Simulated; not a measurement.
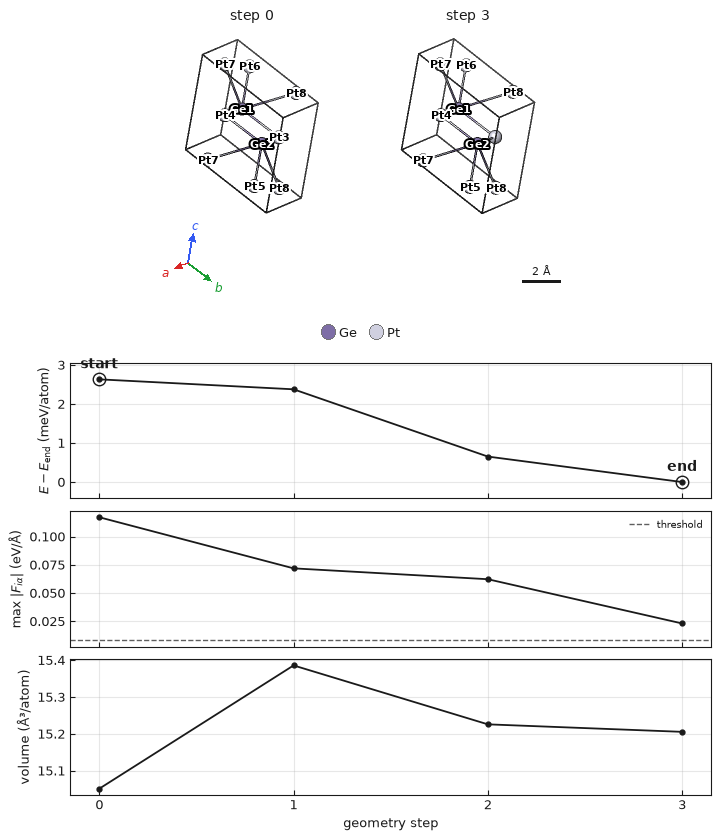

First and last geometry of a relaxation of solid GePt₃ (set up in P-1), with the history of the run. A ball-and-stick model of the cell of the calculation, seen slightly off an axis.

Case: uniaxial strain along a of -4.0 %; b, c and atoms relaxed.

Theory: DFT r2SCAN, scalar-relativistic, plane waves, PAW.

Input
```yaml
crystal:
  lattice:
    - [3.8045316766, -3.7882439444, 0.0666388582]
    - [4.0018038416, 3.9864250733, 0.070094209]
    - [-3.827142656, -0.0953954648, 3.9034618409]
  atoms:
    - { symbol: Ge, position: [0.2707361159, 0.2777813535, 0.4977995143] }
    - { symbol: Ge, position: [0.7292638841, 0.7222186465, 0.5022004857] }
    - { symbol: Pt, position: [0.2644432203, 0.731968077, 0.500584629] }
    - { symbol: Pt, position: [0.7355567797, 0.268031923, 0.499415371] }
    - { symbol: Pt, position: [0.7158289177, 0.7184622897, 0.0506908628] }
    - { symbol: Pt, position: [0.2841710823, 0.2815377103, 0.9493091372] }
    - { symbol: Pt, position: [0.8044618647, 0.1913915477, -0.0071443356] }
    - { symbol: Pt, position: [0.1955381353, 0.8086084523, 0.0071443356] }
basis:
  ecutwfc: 500
kpoints:
  mp_grid: { grid: [8, 8, 10] }
hamiltonian:
  xc: r2scan
scf:
  occupations: { method: gaussian, width: 0.1 }
output:
  forces: true
  stress: true
  eigenvalues: true
relax:
  adjacent_minimum: "off"
  f_tol: 0.008
  max_steps: 40
  cell: { stress_tol: 0.015, fix: [a, angles] }
```

Launched with:
```bash
dft run input.yaml --threads 2 --pin off --max-ram 5120MiB --backend cpu --events-out ev --progress --plain --runs-dir out
```

Q: Did the run converge, and what did it change?

A: The run was cut off at its time limit before it had confirmed the relaxation, so the last structure need not be the relaxed one. The largest moves relative to the cell, 0.047 Å, are those of Ge1 and Ge2. Ge1 goes roughly along −a. By element the largest moves are Ge 0.047 Å, Pt 0.046 Å. The drawn cell changes as follows: a unchanged at 5.369 Å, b 5.649 → 5.660 Å (+0.2 %), c 5.467 → 5.513 Å (+0.8 %); the volume changes by +1.0 %. Some distances before and after: Ge1–Pt4 2.879 → 2.795 Å, Ge1–Pt4 (another image) 2.492 → 2.576 Å, Ge1–Pt6 3.044 → 3.074 Å, Ge1–Pt8 3.103 → 3.128 Å. Bond angles that change, for instance: Ge1–Pt6–Ge1 177.4° → 174.5°, Ge1–Pt7–Ge2 85.7° → 82.9°. The space group stays P-1 (No. 2). Over 3 geometry steps the energy falls by 2.6 meV per atom. Largest force component: 0.12 eV/Å at the start, 0.023 eV/Å at the end. The pressure goes from 5.03 to 2.21 GPa.

```tsv
step	E − E(0), meV/atom	largest force component, eV/Å	pressure, GPa	volume, Å³/atom
0	0.00	0.1171	5.03	15.051
1	-0.26	0.0719	0.08	15.386
2	-1.98	0.0623	2.25	15.226
3	-2.63	0.0231	2.21	15.205
```

The r2SCAN cell relaxation behind this (8 atoms in its input) was stopped at its time limit after 7.9 min of wall time on 2 threads of virtual AMD Turin (Zen 5), with a peak memory of 2.7 GiB. The host was shared with other jobs. The program was a development build.
